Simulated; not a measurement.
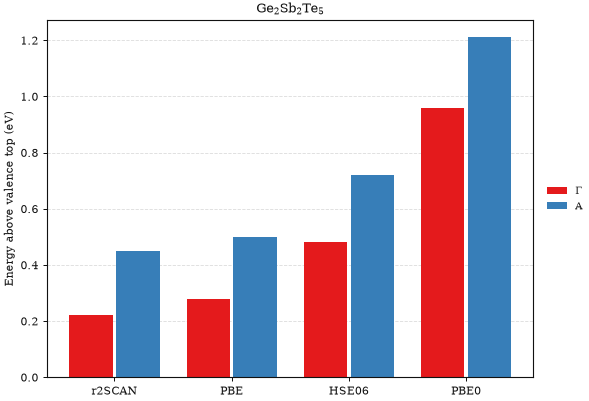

Lowest conduction level at each named k point, counted from the valence-band top at Γ, by several methods on one cell of Ge$_{2}$Sb$_{2}$Te$_{5}$, space group P-3m1, 9 atoms in the cell; a = 4.294 Å, c = 17.101 Å (hexagonal axes). All runs are without spin-orbit coupling and carry no moments.

> Does PBE0 shift these levels rigidly from PBE?

The shifts are +0.68 eV at Γ and +0.71 eV at A: a spread of 0.03 eV on a mean of 0.69 eV, so one shift describes them well.

> How do the methods rank at Γ?

From low to high: r2SCAN 0.22, PBE 0.28, HSE06 0.48, PBE0 0.96 eV.

> Do the methods agree on which of these conduction levels is lowest?

Yes: all put it at Γ.

| method | program | Γ (eV) | A (eV) |
| --- | --- | --- | --- |
| r2SCAN | unnamed code | 0.22 | 0.45 |
| PBE | unnamed code | 0.28 | 0.50 |
| HSE06 | unnamed code | 0.48 | 0.72 |
| PBE0 | unnamed code | 0.96 | 1.21 |

Settings. r2SCAN: built-in PAW, 7×7×2 k mesh, 500 eV cutoff, Fermi-Dirac smearing of 0.05 eV. PBE: built-in PAW, 7×7×2 k mesh, 420 eV cutoff, Gaussian smearing of 0.011 eV. HSE06: built-in PAW, 6×6×2 k mesh, 420 eV cutoff, Fermi-Dirac smearing of 0.05 eV. PBE0: built-in PAW, 6×6×2 k mesh, 420 eV cutoff, Fermi-Dirac smearing of 0.05 eV.

These are four of the 7 methods that were run on this cell. The cell comes from a database of computed structures, and whether it is the stable form of this composition wasn't checked. Spin-orbit coupling is left out, which matters for Te, Sb and Ge. r2SCAN, HSE06 and PBE0: the PAW data sets were made with another functional. LDA, GGA and most meta-GGA functionals understate gaps.

Wall time of the runs with 9 atoms in the input: PBE single point, 7.6 s on 4 threads; HSE06 single point, 77 s on one NVIDIA H100 GPU, with 2 threads; r2SCAN band structure, 83 s on 4 threads; PBE0 single point, 1.7 min on one NVIDIA H100 GPU, with 2 threads. They ran on 2 to 4 threads of AMD EPYC 7R13 (Zen 3) or Arm Neoverse V1, plus one NVIDIA H100 GPU for 2 of the runs. The times give a sense of scale, and aren't a controlled comparison. The hosts were shared, so the times are rough. The program was a development build.
